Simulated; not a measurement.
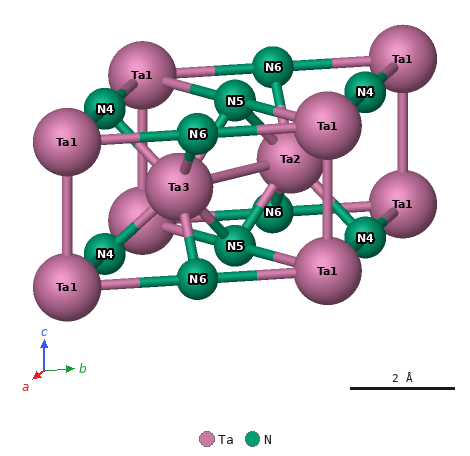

The input geometry (ball-and-stick view of the cell of the calculation, seen slightly off an axis; atoms are numbered from 1 in the order of the input). An atom can appear more than once, as a periodic image.

**Geometry relaxation, with input and output: TaN (part 1 of 2)**

System: TaN (P6/mmm, 6 atoms in the cell).
Method: DFT PBEsol, scalar-relativistic, plane waves, PAW, no spin polarisation.

The structure derives from an entry of the Crystallography Open Database. Figures and captions count atoms from 1; the log counts them from 0 in places.

Input file:
```yaml
crystal:
  lattice:
    - [5.1849992558, 0.0, 0.0]
    - [-2.5924996279, 4.4903410741, 0.0]
    - [0.0, 0.0, 2.908]
  atoms:
    - { symbol: Ta, position: [0.0, 0.0, 0.0] }
    - { symbol: Ta, position: [0.3333333333, 0.6666666667, 0.5] }
    - { symbol: Ta, position: [0.6666666667, 0.3333333333, 0.5] }
    - { symbol: "N", position: [0.5, 0.0, 0.0] }
    - { symbol: "N", position: [0.5, 0.5, 0.0] }
    - { symbol: "N", position: [0.0, 0.5, 0.0] }
basis:
  ecutwfc: 420
kpoints:
  mp_grid: { grid: [12, 12, 12] }
hamiltonian:
  xc: pbesol
scf:
  occupations: { method: gaussian, width: 0.1 }
output:
  forces: true
  stress: true
  eigenvalues: true
  write_density: true
  write_potential: true
  elf: true
  volumetric_format: npy
relax:
  adjacent_minimum: "off"
  f_tol: 0.005
  max_steps: 80
  cell: { stress_tol: 0.05 }
```

Run as:
```bash
dft run input.yaml --threads 2 --pin off --max-ram 5120MiB --backend cpu --events-out ev --progress --plain --runs-dir out
```

Output:
```
Engine: dft, x86_64-unknown-linux-gnu
Pseudopotentials: kind: paw
Pseudopotential: Ta, paw, valence charge 13, recommended cutoff 420 eV (normal), Ta.paw
Pseudopotential: N, paw, valence charge 5, recommended cutoff 420 eV (normal), N.paw
Functional definition: PBEsol
  exchange = pbesol_x
  correlation = pbesol_c
Crystal: 6 atoms, lattice volume = 67.705 Å³
Basis set: ecut = 420 eV, 1287 PW (Γ), exchange–correlation on 72×72×40 points (8 copies of the dense FFT grid, shifted against one another)
Bands: 33, of which v1, the nominal top of the filled ones, is band 27 counted from 1 (26 counted from 0)
Symmetry: 24 space group operations
Space group: P6/mmm (ITA 191), of the structure as read, at distance tolerance 4.1e-5 Å
k-points: 133 of 1728
Non-local potential: Ta, projectors of the file, l = 0: 3, l = 1: 2, l = 2: 2, l = 3: 1
Non-local potential: N, projectors of the file, l = 0: 2, l = 1: 2, l = 2: 1
PAW form: soft (Blöchl's): semilocal exchange-correlation on the pseudo side does not see the compensation charge
PAW frozen core: Ta, regenerated for the run's functional, and the local potential with it (the file was generated under x = pbe(κ = 0.804, μ = 0.2195149727645171), c = pbe(β = 0.06672455060314922))
PAW frozen core: N, regenerated for the run's functional, and the local potential with it (the file was generated under x = pbe(κ = 0.804, μ = 0.2195149727645171), c = pbe(β = 0.06672455060314922))
PAW one-centre angular grid: Ta, 590 points (default); XC on 64 Gauss nodes
PAW one-centre angular grid: N, 110 points (default); XC on 64 Gauss nodes
Initial density: superposition of atomic densities (neutral atoms: chi_scale 0, normalization atom), corrected by the library's trained network
Initial wavefunctions: pseudopotential atomic-orbital guess
Functional: x = pbesol(κ = 0.804, μ = 0.12345679012345678), c = pbesol(β = 0.046)
SCF iter   1: F=—  HF=-30560.286161 eV  |F-HF|=—  |Δ(HF+E_count)|=         —  Δρ=1.19e-2  dr2=1.42e-1  ethr=1.77e-3  ⟨swp⟩=5.3  Hψ=17882  notcnv=0
preconditioner: auto → Kerker (q_TF=auto, 2.627 Å⁻¹)  [metal: Δε(μ)=0.037 eV  Ē_g=9.273 eV  σ=0.100 eV  W_gap=0.21  n_scr=26 (ndim 8)  ℏωp=24.7 eV  f_vac=0.000  D(μ)=0.68/eV (n_scr^D=0)]
SCF iter   2: F=—  HF=-30560.263973 eV  |F-HF|=—  |Δ(HF+E_count)|=   2.22e-2  Δρ=4.24e-3  dr2=1.44e-2  ethr=2.63e-4  ⟨swp⟩=1.4  Hψ=5568  notcnv=0  defer=9
SCF iter   3: F=—  HF=-30560.261363 eV  |F-HF|=—  |Δ(HF+E_count)|=   2.61e-3  Δρ=1.94e-3  dr2=2.78e-3  ethr=2.67e-5  ⟨swp⟩=2.2  Hψ=5003  notcnv=0  defer=9
SCF iter   4: F=—  HF=-30560.260703 eV  |F-HF|=—  |Δ(HF+E_count)|=   6.60e-4  Δρ=4.97e-4  dr2=1.55e-4  ethr=5.15e-6  ⟨swp⟩=2.0  Hψ=5934  notcnv=0  defer=9
SCF iter   5: F=—  HF=-30560.260665 eV  |F-HF|=—  |Δ(HF+E_count)|=   3.75e-5  Δρ=1.30e-4  dr2=6.86e-6  ethr=2.86e-7  ⟨swp⟩=2.0  Hψ=6186  notcnv=0  defer=9
SCF iter   6: F=—  HF=-30560.260701 eV  |F-HF|=—  |Δ(HF+E_count)|=   3.60e-5  Δρ=1.88e-5  dr2=2.67e-7  ethr=1.27e-8  ⟨swp⟩=2.9  Hψ=7810  notcnv=0  defer=15
SCF iter   7: F=-30560.260701 eV  HF=-30560.260701 eV  |F-HF|=1.71e-9  |Δ(HF+E_count)|=   2.70e-8  Δρ=2.55e-6  dr2=3.81e-9  ethr=1.85e-10  ⟨swp⟩=13.7  Hψ=30169  notcnv=0
SCF 1 converged in 7 iterations: F = -30560.260701 eV  dr2 = 3.81e-9
  greatest PAW one-centre occupation: 1.000 electrons in one spin orbital (limit 2), on the Ta atom at site 2 (counted from 0), in its partial waves of l = 0
relax step   1: F+E_penalty+E_count = -30560.26070138 eV  Δ(F+E_penalty+E_count) = +0.000e0 eV  max|allowed force component| = 7.401e-17 eV/Å  Δτ_max = 0.0000 Å  P = +1.573 GPa  Ω = 67.705 Å³  (7 SCF iters, dr2 threshold 1.00e-7 eV, accepted)
Crystal: 6 atoms, lattice volume = 68.400 Å³
Basis set: ecut = 420 eV, 1299 PW (Γ), exchange–correlation on 72×72×40 points (8 copies of the dense FFT grid, shifted against one another)
Initial density: handed on by an earlier stage of this run
Initial wavefunctions: those handed on with the density
iter 1 solved again at ethr=5.04e-6 eV; its pass at ethr=3.10e-3 eV (dr2=2.72e-3 eV) is discarded
SCF iter   1: F=—  HF=-30560.259754 eV  |F-HF|=—  |Δ(HF+E_count)|=         —  Δρ=1.75e-3  dr2=2.76e-3  ethr=5.04e-6  ⟨swp⟩=2.1  Hψ=25094  notcnv=0
preconditioner: auto → Kerker (q_TF=auto, 2.623 Å⁻¹)  [metal: Δε(μ)=0.028 eV  Ē_g=9.270 eV  σ=0.100 eV  W_gap=0.16  n_scr=26 (ndim 8)  ℏωp=24.6 eV  f_vac=0.000  D(μ)=0.64/eV (n_scr^D=0)]
SCF iter   2: F=—  HF=-30560.259250 eV  |F-HF|=—  |Δ(HF+E_count)|=   5.05e-4  Δρ=6.38e-4  dr2=2.73e-4  ethr=5.04e-6  ⟨swp⟩=2.0  Hψ=5817  notcnv=0
SCF iter   3: F=—  HF=-30560.259230 eV  |F-HF|=—  |Δ(HF+E_count)|=   1.97e-5  Δρ=2.88e-4  dr2=5.18e-5  ethr=5.05e-7  ⟨swp⟩=1.9  Hψ=4665  notcnv=0
SCF iter   4: F=—  HF=-30560.259213 eV  |F-HF|=—  |Δ(HF+E_count)|=   1.66e-5  Δρ=5.29e-5  dr2=1.72e-6  ethr=9.60e-8  ⟨swp⟩=2.0  Hψ=6515  notcnv=0
SCF iter   5: F=-30560.259213 eV  HF=-30560.259213 eV  |F-HF|=2.88e-8  |Δ(HF+E_count)|=   3.76e-7  Δρ=1.62e-5  dr2=1.04e-7  ethr=1.11e-9  ⟨swp⟩=11.0  Hψ=33163  notcnv=0
SCF 2 converged in 5 iterations: F = -30560.259213 eV  dr2 = 1.04e-7
relax step   2: F+E_penalty+E_count = -30560.25921297 eV  Δ(F+E_penalty+E_count) = +1.488e-3 eV  max|allowed force component| = 1.156e-16 eV/Å  Δτ_max = 0.0000 Å  P = -0.830 GPa  Ω = 68.400 Å³  energy of the carried Pulay correction = -2.092e-3 eV  (5 SCF iters, dr2 threshold 6.00e-7 eV, accepted)
Crystal: 6 atoms, lattice volume = 68.108 Å³
iter 1 solved again at ethr=9.50e-7 eV; its pass at ethr=3.10e-3 eV (dr2=5.13e-4 eV) is discarded
SCF iter   1: F=—  HF=-30560.262834 eV  |F-HF|=—  |Δ(HF+E_count)|=         —  Δρ=7.78e-4  dr2=5.52e-4  ethr=9.50e-7  ⟨swp⟩=3.1  Hψ=23752  notcnv=0
preconditioner: auto → Kerker (q_TF=auto, 2.625 Å⁻¹)  [metal: Δε(μ)=0.035 eV  Ē_g=9.298 eV  σ=0.100 eV  W_gap=0.19  n_scr=26 (ndim 8)  ℏωp=24.6 eV  f_vac=0.000  D(μ)=0.65/eV (n_scr^D=0)]
SCF iter   2: F=—  HF=-30560.262774 eV  |F-HF|=—  |Δ(HF+E_count)|=   5.97e-5  Δρ=3.21e-4  dr2=7.01e-5  ethr=9.50e-7  ⟨swp⟩=2.0  Hψ=5774  notcnv=0
SCF iter   3: F=—  HF=-30560.262756 eV  |F-HF|=—  |Δ(HF+E_count)|=   1.82e-5  Δρ=1.36e-4  dr2=1.26e-5  ethr=1.30e-7  ⟨swp⟩=2.0  Hψ=4801  notcnv=0
SCF iter   4: F=—  HF=-30560.262751 eV  |F-HF|=—  |Δ(HF+E_count)|=   4.35e-6  Δρ=3.12e-5  dr2=6.40e-7  ethr=2.33e-8  ⟨swp⟩=2.0  Hψ=6438  notcnv=0
SCF iter   5: F=-30560.262751 eV  HF=-30560.262751 eV  |F-HF|=8.06e-9  |Δ(HF+E_count)|=   1.58e-7  Δρ=9.83e-6  dr2=3.38e-8  ethr=1.11e-9  ⟨swp⟩=10.3  Hψ=30612  notcnv=0
SCF 3 converged in 5 iterations: F = -30560.262751 eV  dr2 = 3.38e-8
relax step   3: F+E_penalty+E_count = -30560.26275112 eV  Δ(F+E_penalty+E_count) = -3.538e-3 eV  max|allowed force component| = 1.146e-16 eV/Å  Δτ_max = 0.0000 Å  P = +0.069 GPa  Ω = 68.108 Å³  energy of the carried Pulay correction = -1.211e-3 eV  (5 SCF iters, dr2 threshold 6.00e-7 eV, accepted)
Crystal: 6 atoms, lattice volume = 68.116 Å³
iter 1 solved again at ethr=1.35e-9 eV; its pass at ethr=3.10e-3 eV (dr2=7.27e-7 eV) is discarded
SCF iter   1: F=—  HF=-30560.262694 eV  |F-HF|=—  |Δ(HF+E_count)|=         —  Δρ=3.29e-5  dr2=7.67e-7  ethr=1.35e-9  ⟨swp⟩=2.7  Hψ=22443  notcnv=0
preconditioner: auto → Kerker (q_TF=auto, 2.625 Å⁻¹)  [metal: Δε(μ)=0.041 eV  Ē_g=9.294 eV  σ=0.100 eV  W_gap=0.23  n_scr=26 (ndim 8)  ℏωp=24.6 eV  f_vac=0.000  D(μ)=0.65/eV (n_scr^D=0)]
SCF iter   2: F=—  HF=-30560.262735 eV  |F-HF|=—  |Δ(HF+E_count)|=   4.08e-5  Δρ=1.51e-5  dr2=1.94e-7  ethr=1.35e-9  ⟨swp⟩=2.0  Hψ=5700  notcnv=0
SCF iter   3: F=-30560.262735 eV  HF=-30560.262735 eV  |F-HF|=2.43e-8  |Δ(HF+E_count)|=   6.03e-8  Δρ=7.03e-6  dr2=4.08e-8  ethr=9.10e-11  ⟨swp⟩=6.8  Hψ=27188  notcnv=0
SCF 4 converged in 3 iterations: F = -30560.262735 eV  dr2 = 4.08e-8
relax step   4: F+E_penalty+E_count = -30560.26273462 eV  Δ(F+E_penalty+E_count) = +1.650e-5 eV  max|allowed force component| = 5.551e-17 eV/Å  Δτ_max = 0.0000 Å  P = +0.020 GPa  Ω = 68.116 Å³  energy of the carried Pulay correction = -1.232e-3 eV  (3 SCF iters, dr2 threshold 4.92e-8 eV, accepted)
Initial wavefunctions: pseudopotential atomic-orbital guess (no wavefunctions were taken with the density)
iter 1 solved again at ethr=9.45e-8 eV; its pass at ethr=3.10e-3 eV (dr2=5.10e-5 eV) is discarded
SCF iter   1: F=—  HF=-30560.264049 eV  |F-HF|=—  |Δ(HF+E_count)|=         —  Δρ=9.79e-5  dr2=2.94e-7  ethr=9.45e-8  ⟨swp⟩=3.1  Hψ=29148  notcnv=0
SCF iter   2: F=—  HF=-30560.264092 eV  |F-HF|=—  |Δ(HF+E_count)|=   4.31e-5  Δρ=5.01e-5  dr2=8.49e-8  ethr=5.44e-10  ⟨swp⟩=2.0  Hψ=6558  notcnv=0
SCF iter   3: F=—  HF=-30560.264092 eV  |F-HF|=—  |Δ(HF+E_count)|=   6.76e-7  Δρ=6.19e-6  dr2=6.63e-9  ethr=1.57e-10  ⟨swp⟩=2.2  Hψ=5711  notcnv=0
SCF iter   4: F=—  HF=-30560.264092 eV  |F-HF|=—  |Δ(HF+E_count)|=   6.13e-9  Δρ=1.19e-6  dr2=3.61e-10  ethr=1.23e-11  ⟨swp⟩=2.0  Hψ=6370  notcnv=0
SCF iter   5: F=-30560.264092 eV  HF=-30560.264092 eV  |F-HF|=0.00e0  |Δ(HF+E_count)|=  1.71e-10  Δρ=1.46e-7  dr2=1.44e-11  ethr=1.00e-12  ⟨swp⟩=6.8  Hψ=21567  notcnv=0
SCF 5 converged in 5 iterations: F = -30560.264092 eV  dr2 = 1.44e-11
relax step   5: F+E_penalty+E_count = -30560.26409234 eV  Δ(F+E_penalty+E_count) = -1.358e-3 eV  max|allowed force component| = 9.252e-17 eV/Å  Δτ_max = 0.0000 Å  P = +0.049 GPa  Ω = 68.116 Å³  stress off target by 5.24e-2 GPa  SCF on the basis re-selected at this cell (its energy is not comparable with the rows above)  (5 SCF iters)
basis re-selected at this cell: Δ(F+E_penalty+E_count) = -1.358e-3 eV, ΔP = +0.029 GPa vs the last step (what re-selecting the basis moved, of the pressure what is left beyond the Pulay correction that the steps carried, after the strain that the cell walked since its last selection, with what the two solves' SCF thresholds leave and, on support functions, any second-order correction that the steps lacked; it is no measure of the basis error at this ecutwfc). This SCF's stress stands 5.24e-2 GPa from its target on what of the cell is left free (relax.cell.stress_tol is 5.00e-2 GPa) and its largest allowed force component is 9.25e-17 eV/Å (relax.f_tol is 5.00e-3 eV/Å): not within both, so this SCF does not close the relaxation
Crystal: 6 atoms, lattice volume = 68.127 Å³
iter 1 solved again at ethr=1.05e-9 eV; its pass at ethr=3.10e-3 eV (dr2=5.66e-7 eV) is discarded
SCF iter   1: F=—  HF=-30560.264020 eV  |F-HF|=—  |Δ(HF+E_count)|=         —  Δρ=2.68e-5  dr2=5.15e-7  ethr=1.05e-9  ⟨swp⟩=2.0  Hψ=21941  notcnv=0
preconditioner: auto → Kerker (q_TF=auto, 2.625 Å⁻¹)  [metal: Δε(μ)=0.041 eV  Ē_g=9.293 eV  σ=0.100 eV  W_gap=0.23  n_scr=26 (ndim 8)  ℏωp=24.6 eV  f_vac=0.000  D(μ)=0.65/eV (n_scr^D=0)]
SCF iter   2: F=—  HF=-30560.264061 eV  |F-HF|=—  |Δ(HF+E_count)|=   4.10e-5  Δρ=6.99e-6  dr2=2.51e-8  ethr=9.54e-10  ⟨swp⟩=2.0  Hψ=6254  notcnv=0
SCF iter   3: F=-30560.264061 eV  HF=-30560.264061 eV  |F-HF|=2.95e-9  |Δ(HF+E_count)|=   3.43e-9  Δρ=3.62e-6  dr2=6.42e-9  ethr=1.27e-11  ⟨swp⟩=7.2  Hψ=24049  notcnv=0
SCF 6 converged in 3 iterations: F = -30560.264061 eV  dr2 = 6.42e-9
relax step   6: F+E_penalty+E_count = -30560.26406079 eV  Δ(F+E_penalty+E_count) = +3.155e-5 eV  max|allowed force component| = 1.145e-16 eV/Å  Δτ_max = 0.0000 Å  P = +0.001 GPa  Ω = 68.127 Å³  energy of the carried Pulay correction = -3.341e-5 eV  (3 SCF iters, dr2 threshold 6.87e-9 eV, accepted)
iter 1 solved again at ethr=9.61e-8 eV; its pass at ethr=3.10e-3 eV (dr2=5.19e-5 eV) is discarded
SCF iter   1: F=—  HF=-30560.264036 eV  |F-HF|=—  |Δ(HF+E_count)|=         —  Δρ=3.63e-6  dr2=5.19e-9  ethr=9.61e-8  ⟨swp⟩=3.1  Hψ=29122  notcnv=0
eigensolver tolerance schedule: the retry pair's looser diagonalisation over-reported the residual by 10003.80 of it (diagonalisation noise at 0.45 of the residual, at the tolerance the schedule requests for it); recorded, not acted on — ethr = c·dr2/N_el stays at c = 1.0e-1
SCF iter   2: F=—  HF=-30560.264077 eV  |F-HF|=—  |Δ(HF+E_count)|=   4.18e-5  Δρ=2.29e-6  dr2=2.88e-9  ethr=9.61e-12  ⟨swp⟩=3.1  Hψ=9981  notcnv=0
SCF iter   3: F=—  HF=-30560.264077 eV  |F-HF|=—  |Δ(HF+E_count)|=  7.20e-10  Δρ=6.21e-7  dr2=1.83e-10  ethr=5.34e-12  ⟨swp⟩=2.0  Hψ=7580  notcnv=0
SCF iter   4: F=-30560.264077 eV  HF=-30560.264077 eV  |F-HF|=1.82e-11  |Δ(HF+E_count)|=  5.46e-11  Δρ=3.05e-7  dr2=2.91e-11  ethr=1.00e-12  ⟨swp⟩=7.2  Hψ=20833  notcnv=0
SCF 7 converged in 4 iterations: F = -30560.264077 eV  dr2 = 2.91e-11
relax step   7: F+E_penalty+E_count = -30560.26407731 eV  Δ(F+E_penalty+E_count) = -1.653e-5 eV  max|allowed force component| = 1.145e-16 eV/Å  Δτ_max = 0.0000 Å  P = +0.001 GPa  Ω = 68.127 Å³  stress off target by 1.27e-3 GPa  SCF on the basis re-selected at this cell (its energy is not comparable with the rows above)  (4 SCF iters)
```

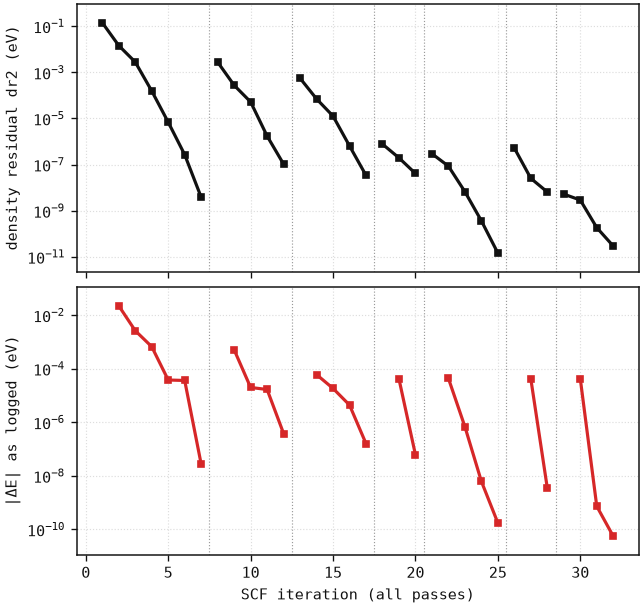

Convergence of the self-consistent field: density residual dr2 and size of the energy change against the SCF iteration. The dotted lines part the SCF passes of the relaxation: geometry steps, rejected trials and re-solves on a re-selected basis. The 7 passes take 3 to 7 iterations each, 32 in all.

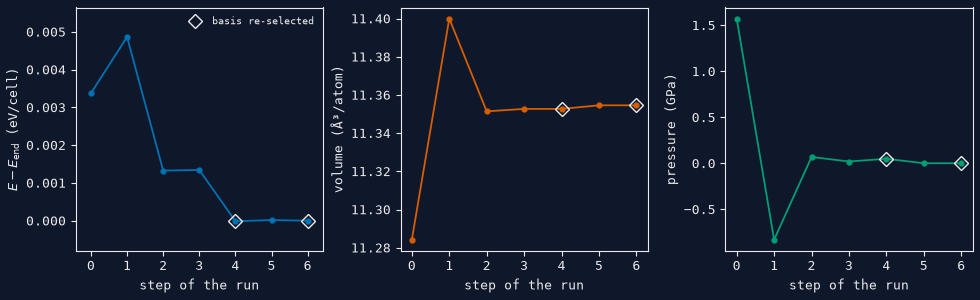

Progress of the relaxation, step by step (the first geometry is step 0 here and step 1 in the log). The energy falls by 3.4 meV per cell of the calculation in 4 geometry steps. All forces vanish by symmetry, so only the cell relaxes. The pressure goes from 1.57 to 0.00 GPa. No atom moves by more than 0.005 Å relative to the cell. The volume changes by +0.6 %, with a = b 5.185 → 5.205 Å (+0.4 %), c 2.908 → 2.904 Å (−0.2 %). Among the contacts that change: Ta2–Ta3 2.994 → 3.005 Å, Ta1–N4 2.592 → 2.603 Å, Ta1–Ta1 2.908 → 2.904 Å. The space group stays P6/mmm (No. 191). The energy change given includes the shifts at the re-selections in mid-walk, which come without any move. A last SCF at the same geometry on a re-selected plane-wave basis shifts the energy by next to nothing (0.0 meV per cell of the calculation). (Atoms are counted from 1 in the order of the input.)
